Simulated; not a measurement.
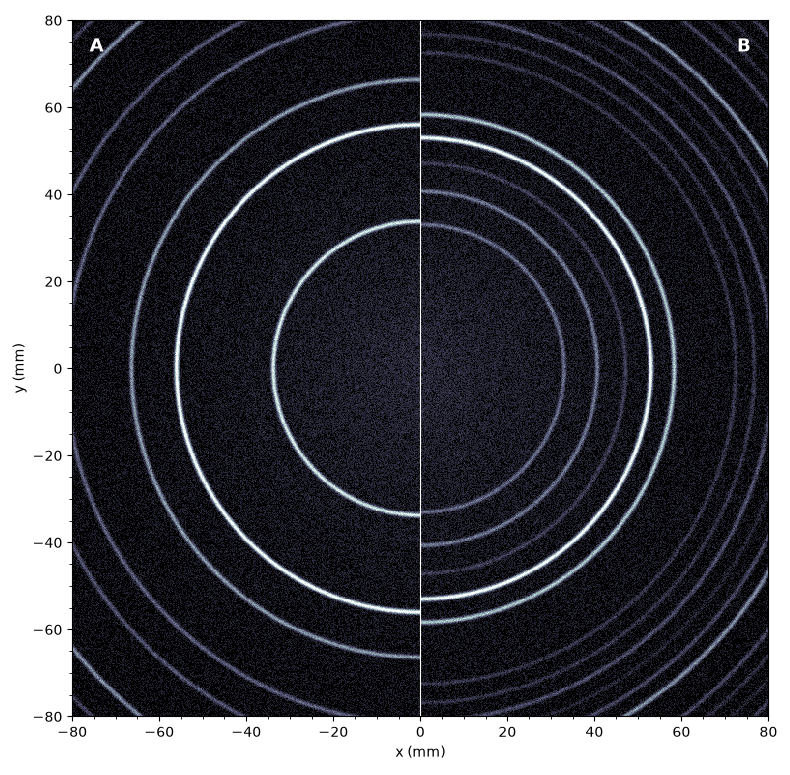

Simulated X-ray powder rings on a flat area detector normal to the beam: λ = 0.4959 Å, sample-to-detector distance 210 mm, axes in mm from the beam centre, for a fine-grained powder without texture. Kinematic intensities with B = 0.3 Å² for all atoms, without absorption; brightness goes as intensity to the power 0.5, clipped at the top, with counting noise. Reflections closer than the ring width show as one ring. The left and right halves show two different samples, each scaled to its strongest ring.

Structure 1:
Space group Fm-3m (No. 225). a = 5.395 Å, b = 5.395 Å, c = 5.395 Å, α = 90.00°, β = 90.00°, γ = 90.00°
```csv
atom,site,symmetry,x,y,z
Ni,4a,m-3m,0.0000,0.0000,0.0000
Si,8c,-43m,0.2500,0.7500,0.7500
```

Structure 2:
```xyz
8
Lattice="4.4968 0.0000 0.0000 0.0000 4.4968 0.0000 0.0000 0.0000 4.4968" Properties=species:S:1:pos:R:3 pbc="T T T"
Ni    0.6610    0.6610    0.6610
Ni    1.5874    3.8358    2.9094
Ni    2.9094    1.5874    3.8358
Ni    3.8358    2.9094    1.5874
Si    3.8677    3.8677    3.8677
Si    2.8775    0.6291    1.6193
Si    1.6193    2.8775    0.6291
Si    0.6291    1.6193    2.8775
```

All cells are input geometries of electronic-structure calculations (not necessarily at equilibrium).

> Which structure gives which half?

Half A is structure 1 (Si2Ni): 111 at 33.8 mm (d = 3.11 Å), 220 at 56.0 mm (d = 1.907 Å), 311 at 66.4 mm (d = 1.627 Å).
Half B is structure 2 (SiNi): 110 at 33.1 mm (d = 3.18 Å), 111 at 40.7 mm (d = 2.60 Å), 200 at 47.2 mm (d = 2.25 Å), 210/201 at 53.0 mm (d = 2.01 Å).

Of two timed runs behind this (inputs of 6 to 8 atoms), the shorter needed 14 s of wall time and the longer 2.1 min, on 2 threads (processor not recorded). The program was a development build.
